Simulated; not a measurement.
Input file:

```
crystal:
  lattice:
    - [6.9909, 0.0, 0.0]
    - [-3.49545, 6.0542969953, 0.0]
    - [0.0, 0.0, 7.3642]
  atoms:
    - { symbol: B, position: [0.3333333333, 0.6666666667, 0.25] }
    - { symbol: B, position: [0.6666666667, 0.3333333333, 0.75] }
    - { symbol: I, position: [0.0393, 0.357, 0.25] }
    - { symbol: I, position: [0.6823, 0.0393, 0.75] }
    - { symbol: I, position: [0.643, 0.6823, 0.25] }
    - { symbol: I, position: [0.9607, 0.643, 0.75] }
    - { symbol: I, position: [0.3177, 0.9607, 0.25] }
    - { symbol: I, position: [0.357, 0.3177, 0.75] }
basis:
  ecutwfc: 500
  fft_grid_basis: typed
kpoints:
  mp_grid: { grid: [6, 6, 4] }
hamiltonian:
  xc: pbe
  pseudopotentials: { kind: paw }
scf:
  occupations: { method: gaussian, width: 0.05 }
  n_extra_bands: 8
output:
  forces: true
  stress: false
  eigenvalues: true
  bader: false
  write_density: false
  volumetric_format: npy
  band_densities:
    - { e_range: [-1.88, -1.27] }
    - { e_range: [1.27, 1.88] }
    - { e_range: [-4.96, -3.72] }
    - { e_range: [-3.72, -2.5] }
    - { e_range: [2.39, 3.23] }
    - { e_range: [1.25, 1.63] }
    - { e_range: [-4.97, -1.25] }
  dos:
    e_range: [-30, 8]
    de: 0.02
    method: { smearing: { sigma: 0.03, scheme: gaussian } }
    projected: { site_lists: { B: [B], I: [I] } }
checkpoint:
  read: start.run
  write: ck
  compress: false
  write_wavefunctions: false
  write_every: 100000
```

Command:

```sh
dft run input.yaml --threads 2 --pin off --max-ram 4096MiB --backend cpu --events-out ev --progress --plain --runs-dir out
```

The picture shows the conventional cell (a = 6.99 Å, b = 6.99 Å, c = 7.36 Å, α = 90.00°, β = 90.00°, γ = 120.00°).

Space group P6_3/m. Spin-orbit coupling, left out here, splits and shifts the levels of such heavy elements, by tenths of an eV up to several eV.

Computed with an electronic-structure code, DFT PBE, scalar-relativistic, plane waves, PAW.

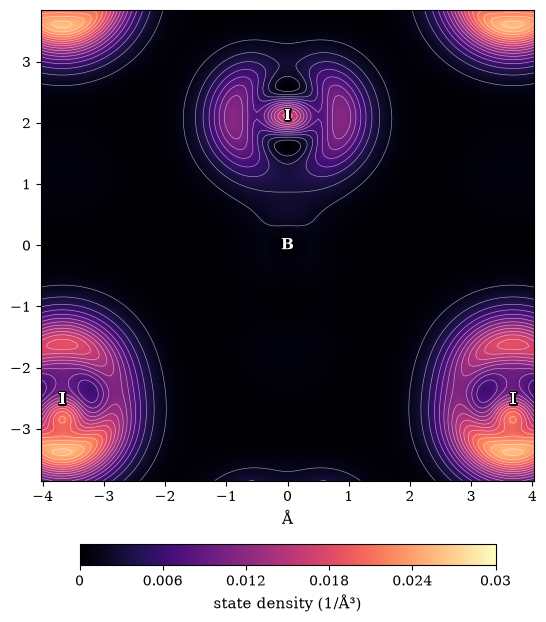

BI3. Density of the Kohn–Sham states from −0.6 to 0.0 eV about the valence-band maximum (the top of the valence band), scaled to one electron a cell: a map on the (11̄0) plane of the conventional cell.

The plotted fields are those of the smooth pseudo-waves, so they aren't physical inside the PAW spheres.

> Which atoms and orbitals make up these states?

Löwdin projections on the PAW files' atomic orbitals give I 5p (over 95 %). In space (atomic cells sized by Bader volumes) the density divides as I over 95 % and B little.

The run took 63 s on 2 threads of Arm Neoverse N1 (shared host), peak memory 0.92 GiB.
